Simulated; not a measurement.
CsCl: phonon calculation (part 1 of 2)

System: CsCl (Pm-3m, 2 atoms in the cell).
Method: DFT, r2SCAN, PAW with the program's default frozen-core files, scalar-relativistic; harmonic phonons by finite displacements, no spin polarisation.

The structure derives from an entry of the Crystallography Open Database. It belongs to a series of runs on one base structure; here: volume scaled by 0.985, PAW files.

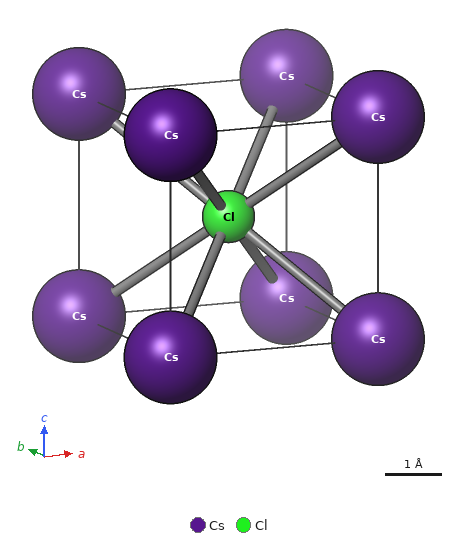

*The structure as given in the input (ball-and-stick view of the cell of the calculation, seen slightly off an axis).*

## Input
```yaml
crystal:
  lattice:
    - [4.11937011136, 0.0, 0.0]
    - [0.0, 4.11937011136, 0.0]
    - [0.0, 0.0, 4.11937011136]
  atoms:
    - { symbol: Cs, position: [0.0, 0.0, 0.0] }
    - { symbol: Cl, position: [0.5, 0.5, 0.5] }
kpoints:
  mp_grid: { grid: [6, 6, 6] }
scf:
  occupations: { method: fixed }
hamiltonian:
  xc: r2scan
  pseudopotentials: { kind: paw }
phonons:
  qmesh: [2, 2, 2]
  qpath:
    path:
      - [0.0, 0.0, 0.0]
      - [0.0, 0.5, 0.0]
      - [0.5, 0.5, 0.0]
      - [0.0, 0.0, 0.0]
      - [0.5, 0.5, 0.5]
      - [0.0, 0.5, 0.0]
      - [0.5, 0.5, 0.5]
      - [0.5, 0.5, 0.0]
    npoints: 6
  temperatures: { t_min: 0, t_max: 1000, t_step: 100 }
```

Machine: 1 thread of Intel Xeon (Sapphire Rapids), 64 GiB of memory available, shared host.

Run as:
```bash
dft run input.yaml --threads 1 --pin off --max-ram 3072MiB --backend cpu --events-out ev --progress --plain --runs-dir out
```

## Output
```
Engine: dft, x86_64-unknown-linux-gnu
Pseudopotentials: kind: paw
Pseudopotential: Cs, paw, valence charge 9, recommended cutoff 500 eV (meta_gga), Cs.paw
Pseudopotential: Cl, paw, valence charge 7, recommended cutoff 500 eV (meta_gga), Cl.paw
Functional definition: r2SCAN
  parameter k0 = 0.174
  parameter k1 = 0.065
  parameter a1 = 4.9479
  exchange = r2scan_x(k0 = k0, k1 = k1, a1 = a1)
  correlation = r2scan_c
Crystal: 4 atoms, lattice volume = 139.805 Å³
Basis set: ecut = 500 eV, 3531 PW (Γ), FFT grids on a1, a2, a2+a3, exchange–correlation on 256×360×360 points (512 copies of the dense FFT grid, shifted against one another)
Bands: 20, of which v1, the nominal top of the filled ones, is band 16 counted from 1 (15 counted from 0)
Symmetry: 32 space group operations
k-points: 24 of 108
Non-local potential: Cs, projectors of the file, l = 0: 3, l = 1: 2, l = 2: 2, l = 3: 2
Non-local potential: Cl, projectors of the file, l = 0: 2, l = 1: 2, l = 2: 2
PAW form: soft (Blöchl's): semilocal exchange-correlation on the pseudo side does not see the compensation charge
PAW frozen core: Cs, regenerated for the run's functional (the file was generated under x = pbe(κ = 0.804, μ = 0.2195149727645171), c = pbe(β = 0.06672455060314922))
PAW frozen core: Cl, regenerated for the run's functional (the file was generated under x = pbe(κ = 0.804, μ = 0.2195149727645171), c = pbe(β = 0.06672455060314922))
PAW one-centre angular grid: Cs, 302 points (default); XC on 160 Gauss nodes
PAW one-centre angular grid: Cl, 302 points (default); XC on 160 Gauss nodes
Initial density: handed on by an earlier stage of this run
Initial wavefunctions: those handed on with the density
Functional: x = r2scan, c = r2scan; τ floored in thin density (d = 2e-4 eV/Å³)
SCF iter   1: F=—  HF=-13547.875253 eV  |F-HF|=—  |Δ(HF+E_count)|=         —  Δρ=2.55e-8  dr2=9.50e-13  dr2_τ=6.34e-14  ethr=1.95e-12  ⟨swp⟩=3.0  Hψ=1726  notcnv=0
preconditioner: auto → Resta (q_TF=auto, 2.134 Å⁻¹)  ε∞=2.9  [insulator: Δε(μ)=5.900 eV  Ē_g=12.160 eV  n_scr=18 (ndim 8)  ℏωp=16.6 eV  f_vac=0.000  ε∞_Penn≈2.9]
SCF iter   2: F=-13547.875253 eV  HF=-13547.875253 eV  |F-HF|=7.28e-12  |Δ(HF+E_count)|=  3.64e-12  Δρ=1.05e-8  dr2=1.26e-13  dr2_τ=1.49e-14  ethr=1.00e-12  ⟨swp⟩=3.0  Hψ=1344  notcnv=0
SCF 1 converged in 2 iterations: F = -13547.875253 eV  dr2 = 1.26e-13
  greatest PAW one-centre occupation: 0.928 electrons in one spin orbital (limit 2), on the Cl atom at site 3 (counted from 0), in its partial waves of l = 0
iter 1 solved again at ethr=1.00e-12 eV; its pass at ethr=3.10e-3 eV (dr2=1.32e-13 eV) is discarded
SCF iter   1: F=—  HF=-13547.875253 eV  |F-HF|=—  |Δ(HF+E_count)|=         —  Δρ=1.03e-8  dr2=1.21e-13  dr2_τ=1.47e-14  ethr=1.00e-12  ⟨swp⟩=2.0  Hψ=1982  notcnv=0
SCF iter   2: F=-13547.875253 eV  HF=-13547.875253 eV  |F-HF|=1.09e-11  |Δ(HF+E_count)|=    0.00e0  Δρ=5.21e-9  dr2=2.41e-14  dr2_τ=3.44e-15  ethr=1.00e-12  ⟨swp⟩=3.1  Hψ=1344  notcnv=0
SCF 2 converged in 2 iterations: F = -13547.875253 eV  dr2 = 2.41e-14
Crystal: 2 atoms, lattice volume = 69.902 Å³
Basis set: ecut = 500 eV, 1791 PW (Γ), exchange–correlation on 128×128×128 points (64 copies of the dense FFT grid, shifted against one another)
Bands: 12, of which v1, the nominal top of the filled ones, is band 8 counted from 1 (7 counted from 0)
Symmetry: 48 space group operations
k-points: 40 of 216 (irreducible under 8 space group operations, time reversal used)
Initial density: read from a saved state, or passed on in memory by an earlier SCF of this step, an earlier step, the calling program or the single point that the run made first
Initial wavefunctions: pseudopotential atomic-orbital guess
iter 1 solved again at ethr=4.10e-7 eV; its pass at ethr=3.10e-3 eV (dr2=6.56e-5 eV) is discarded
SCF iter   1: F=—  HF=-6773.937622 eV  |F-HF|=—  |Δ(HF+E_count)|=         —  Δρ=7.91e-7  dr2=5.99e-10  dr2_τ=4.30e-11  ethr=4.10e-7  ⟨swp⟩=3.4  Hψ=4092  notcnv=0  defer=78
eigensolver tolerance schedule: the retry pair's looser diagonalisation over-reported the residual by 109500.25 of it (diagonalisation noise at an unbounded share of the residual, at the tolerance the schedule requests for it); recorded, not acted on — ethr = c·dr2/N_el stays at c = 1.0e-1
preconditioner: auto → none  [insulator: Δε(μ)=5.899 eV  Ē_g=12.941 eV  n_scr=6 (ndim 8)  ℏωp=16.6 eV  f_vac=0.000  ε∞_Penn≈2.6]
SCF iter   2: F=—  HF=-6773.937623 eV  |F-HF|=—  |Δ(HF+E_count)|=   1.33e-6  Δρ=8.12e-7  dr2=6.94e-10  dr2_τ=9.99e-11  ethr=3.74e-12  ⟨swp⟩=3.8  Hψ=1179  notcnv=0  defer=64
SCF iter   3: F=—  HF=-6773.937623 eV  |F-HF|=—  |Δ(HF+E_count)|=  1.77e-10  Δρ=3.93e-7  dr2=1.55e-10  dr2_τ=1.08e-11  ethr=3.74e-12  ⟨swp⟩=2.0  Hψ=582  notcnv=0  defer=64
SCF iter   4: F=-6773.937623 eV  HF=-6773.937623 eV  |F-HF|=3.64e-12  |Δ(HF+E_count)|=  5.00e-11  Δρ=6.74e-8  dr2=3.51e-12  dr2_τ=2.60e-13  ethr=1.00e-12  ⟨swp⟩=6.8  Hψ=2240  notcnv=0
SCF 3 converged in 4 iterations: F = -6773.937623 eV  dr2 = 3.51e-12
  greatest PAW one-centre occupation: 0.928 electrons in one spin orbital (limit 2), on the Cl atom at site 1 (counted from 0), in its partial waves of l = 0
DFPT response loops at Γ: preconditioner auto → none (the input reference at scf.mixing.eps_inf says where Resta's filter doesn't serve); β = 0.50; Broyden in place of MSR1
Symmetry: 2 space group operations
k-points: 40 of 108 (time reversal used)
iter 1 solved again at ethr=1.44e-8 eV; its pass at ethr=3.10e-3 eV (dr2=4.60e-6 eV) is discarded
SCF iter   1: F=—  HF=-13547.875248 eV  |F-HF|=—  |Δ(HF+E_count)|=         —  Δρ=2.29e-5  dr2=2.48e-6  dr2_τ=4.17e-8  ethr=1.44e-8  ⟨swp⟩=3.1  Hψ=4271  notcnv=0  defer=52
SCF iter   2: F=—  HF=-13547.875249 eV  |F-HF|=—  |Δ(HF+E_count)|=   1.03e-6  Δρ=8.99e-6  dr2=3.55e-7  dr2_τ=9.65e-9  ethr=7.73e-9  ⟨swp⟩=2.0  Hψ=1118  notcnv=0  defer=45
SCF iter   3: F=—  HF=-13547.875249 eV  |F-HF|=—  |Δ(HF+E_count)|=   4.51e-8  Δρ=3.18e-6  dr2=1.85e-8  dr2_τ=4.13e-10  ethr=1.11e-9  ⟨swp⟩=2.2  Hψ=1277  notcnv=0  defer=45
SCF iter   4: F=—  HF=-13547.875249 eV  |F-HF|=—  |Δ(HF+E_count)|=   8.88e-9  Δρ=3.77e-7  dr2=2.28e-10  dr2_τ=1.68e-11  ethr=5.79e-11  ⟨swp⟩=2.3  Hψ=1402  notcnv=0  defer=45
SCF iter   5: F=—  HF=-13547.875249 eV  |F-HF|=—  |Δ(HF+E_count)|=  2.29e-10  Δρ=8.80e-8  dr2=7.85e-12  dr2_τ=6.44e-13  ethr=1.00e-12  ⟨swp⟩=2.0  Hψ=1288  notcnv=0  defer=45
SCF iter   6: F=-13547.875249 eV  HF=-13547.875249 eV  |F-HF|=1.27e-11  |Δ(HF+E_count)|=  9.09e-12  Δρ=1.04e-8  dr2=2.37e-13  dr2_τ=1.74e-14  ethr=1.00e-12  ⟨swp⟩=5.4  Hψ=3498  notcnv=0
SCF 4 converged in 6 iterations: F = -13547.875249 eV  dr2 = 2.37e-13
iter 1 solved again at ethr=1.21e-8 eV; its pass at ethr=3.10e-3 eV (dr2=3.87e-6 eV) is discarded
SCF iter   1: F=—  HF=-13547.875247 eV  |F-HF|=—  |Δ(HF+E_count)|=         —  Δρ=1.74e-5  dr2=6.80e-7  dr2_τ=2.76e-8  ethr=1.21e-8  ⟨swp⟩=3.4  Hψ=3946  notcnv=0  defer=47
SCF iter   2: F=—  HF=-13547.875249 eV  |F-HF|=—  |Δ(HF+E_count)|=   1.92e-6  Δρ=8.41e-6  dr2=1.38e-7  dr2_τ=3.56e-9  ethr=2.12e-9  ⟨swp⟩=2.4  Hψ=1311  notcnv=0  defer=47
SCF iter   3: F=—  HF=-13547.875249 eV  |F-HF|=—  |Δ(HF+E_count)|=   1.58e-8  Δρ=2.05e-6  dr2=5.77e-9  dr2_τ=1.94e-10  ethr=4.31e-10  ⟨swp⟩=2.8  Hψ=1384  notcnv=0  defer=47
SCF iter   4: F=—  HF=-13547.875249 eV  |F-HF|=—  |Δ(HF+E_count)|=   7.20e-9  Δρ=2.19e-7  dr2=8.25e-11  dr2_τ=6.80e-12  ethr=1.80e-11  ⟨swp⟩=2.0  Hψ=1360  notcnv=0  defer=47
SCF iter   5: F=-13547.875249 eV  HF=-13547.875249 eV  |F-HF|=7.28e-12  |Δ(HF+E_count)|=  7.09e-11  Δρ=5.07e-8  dr2=2.82e-12  dr2_τ=1.95e-13  ethr=1.00e-12  ⟨swp⟩=6.0  Hψ=3982  notcnv=0
SCF 5 converged in 5 iterations: F = -13547.875249 eV  dr2 = 2.82e-12
Basis set: ecut = 500 eV, 3591 PW (Γ), exchange–correlation on 256×256×512 points (512 copies of the dense FFT grid, shifted against one another)
k-points: 20 of 108
SCF iter   1: F=—  HF=-13547.875253 eV  |F-HF|=—  |Δ(HF+E_count)|=         —  Δρ=2.43e-8  dr2=8.49e-13  dr2_τ=5.60e-14  ethr=1.95e-12  ⟨swp⟩=3.0  Hψ=1440  notcnv=0
preconditioner: auto → none  [insulator: Δε(μ)=5.900 eV  Ē_g=12.150 eV  n_scr=16 (ndim 8)  ℏωp=16.6 eV  f_vac=0.000  ε∞_Penn≈2.9]
SCF iter   2: F=-13547.875253 eV  HF=-13547.875253 eV  |F-HF|=1.82e-12  |Δ(HF+E_count)|=  7.28e-12  Δρ=8.01e-9  dr2=3.06e-14  dr2_τ=2.64e-14  ethr=1.00e-12  ⟨swp⟩=3.5  Hψ=1127  notcnv=0
SCF 6 converged in 2 iterations: F = -13547.875253 eV  dr2 = 3.06e-14
k-points: 34 of 108 (time reversal used)
iter 1 solved again at ethr=1.21e-8 eV; its pass at ethr=3.10e-3 eV (dr2=3.88e-6 eV) is discarded
SCF iter   1: F=—  HF=-13547.875244 eV  |F-HF|=—  |Δ(HF+E_count)|=         —  Δρ=1.71e-5  dr2=9.10e-7  dr2_τ=2.31e-8  ethr=1.21e-8  ⟨swp⟩=3.1  Hψ=3672  notcnv=0  defer=38
preconditioner: auto → none  [insulator: Δε(μ)=5.899 eV  Ē_g=12.151 eV  n_scr=16 (ndim 8)  ℏωp=16.6 eV  f_vac=0.000  ε∞_Penn≈2.9]
SCF iter   2: F=—  HF=-13547.875249 eV  |F-HF|=—  |Δ(HF+E_count)|=   4.72e-6  Δρ=6.51e-6  dr2=6.30e-8  dr2_τ=5.81e-9  ethr=2.84e-9  ⟨swp⟩=2.0  Hψ=1096  notcnv=0  defer=32
SCF iter   3: F=—  HF=-13547.875249 eV  |F-HF|=—  |Δ(HF+E_count)|=   9.15e-9  Δρ=3.14e-6  dr2=1.08e-8  dr2_τ=4.39e-10  ethr=1.97e-10  ⟨swp⟩=2.3  Hψ=1191  notcnv=0  defer=32
SCF iter   4: F=—  HF=-13547.875249 eV  |F-HF|=—  |Δ(HF+E_count)|=   8.25e-9  Δρ=1.26e-6  dr2=2.42e-9  dr2_τ=1.14e-10  ethr=3.37e-11  ⟨swp⟩=2.5  Hψ=1146  notcnv=0  defer=32
SCF iter   5: F=—  HF=-13547.875249 eV  |F-HF|=—  |Δ(HF+E_count)|=   1.23e-9  Δρ=2.95e-7  dr2=1.07e-10  dr2_τ=4.99e-12  ethr=7.55e-12  ⟨swp⟩=2.9  Hψ=1158  notcnv=0  defer=32
SCF iter   6: F=-13547.875249 eV  HF=-13547.875249 eV  |F-HF|=3.64e-12  |Δ(HF+E_count)|=  1.38e-10  Δρ=4.78e-8  dr2=2.33e-12  dr2_τ=2.14e-13  ethr=1.00e-12  ⟨swp⟩=4.1  Hψ=3621  notcnv=0
SCF 7 converged in 6 iterations: F = -13547.875249 eV  dr2 = 2.33e-12
iter 1 solved again at ethr=1.18e-8 eV; its pass at ethr=3.10e-3 eV (dr2=3.77e-6 eV) is discarded
SCF iter   1: F=—  HF=-13547.875248 eV  |F-HF|=—  |Δ(HF+E_count)|=         —  Δρ=1.62e-5  dr2=7.47e-7  dr2_τ=2.82e-8  ethr=1.18e-8  ⟨swp⟩=3.4  Hψ=3370  notcnv=0  defer=36
preconditioner: auto → none  [insulator: Δε(μ)=5.900 eV  Ē_g=12.151 eV  n_scr=16 (ndim 8)  ℏωp=16.6 eV  f_vac=0.000  ε∞_Penn≈2.9]
SCF iter   2: F=—  HF=-13547.875249 eV  |F-HF|=—  |Δ(HF+E_count)|=   9.94e-7  Δρ=5.94e-6  dr2=4.56e-8  dr2_τ=6.23e-9  ethr=2.33e-9  ⟨swp⟩=2.7  Hψ=1141  notcnv=0  defer=32
SCF iter   3: F=—  HF=-13547.875249 eV  |F-HF|=—  |Δ(HF+E_count)|=   2.44e-8  Δρ=2.72e-6  dr2=7.60e-9  dr2_τ=5.22e-10  ethr=1.43e-10  ⟨swp⟩=2.4  Hψ=1049  notcnv=0  defer=32
SCF iter   4: F=—  HF=-13547.875249 eV  |F-HF|=—  |Δ(HF+E_count)|=   6.91e-9  Δρ=8.45e-7  dr2=1.52e-9  dr2_τ=7.73e-11  ethr=2.37e-11  ⟨swp⟩=2.4  Hψ=1017  notcnv=0  defer=32
SCF iter   5: F=—  HF=-13547.875249 eV  |F-HF|=—  |Δ(HF+E_count)|=  5.77e-10  Δρ=1.38e-7  dr2=1.78e-11  dr2_τ=1.28e-12  ethr=4.75e-12  ⟨swp⟩=2.4  Hψ=994  notcnv=0  defer=32
SCF iter   6: F=-13547.875249 eV  HF=-13547.875249 eV  |F-HF|=7.28e-12  |Δ(HF+E_count)|=  2.00e-11  Δρ=3.94e-8  dr2=9.59e-13  dr2_τ=1.21e-13  ethr=1.00e-12  ⟨swp⟩=5.7  Hψ=3120  notcnv=0
SCF 8 converged in 6 iterations: F = -13547.875249 eV  dr2 = 9.59e-13
Basis set: ecut = 500 eV, 3527 PW (Γ), FFT grids on a1, a2, 2a1−a2+a3, exchange–correlation on 360×360×360 points (512 copies of the dense FFT grid, shifted against one another)
Symmetry: 96 space group operations
k-points: 10 of 108
SCF iter   1: F=—  HF=-13547.875253 eV  |F-HF|=—  |Δ(HF+E_count)|=         —  Δρ=6.86e-8  dr2=8.96e-12  dr2_τ=4.04e-13  ethr=1.95e-12  ⟨swp⟩=3.0  Hψ=720  notcnv=0
preconditioner: auto → none  [insulator: Δε(μ)=5.900 eV  Ē_g=12.100 eV  n_scr=14 (ndim 8)  ℏωp=16.6 eV  f_vac=0.000  ε∞_Penn≈2.9]
SCF iter   2: F=-13547.875253 eV  HF=-13547.875253 eV  |F-HF|=9.09e-12  |Δ(HF+E_count)|=  3.64e-12  Δρ=1.39e-8  dr2=1.76e-13  dr2_τ=1.85e-13  ethr=1.00e-12  ⟨swp⟩=4.0  Hψ=677  notcnv=0
SCF 9 converged in 2 iterations: F = -13547.875253 eV  dr2 = 1.76e-13
Symmetry: 6 space group operations
```

The r2SCAN phonon run behind this took 7.6 min (wall time) on one thread of Intel Xeon Platinum 8488C (Sapphire Rapids). The machine was shared, and the program was a development build.
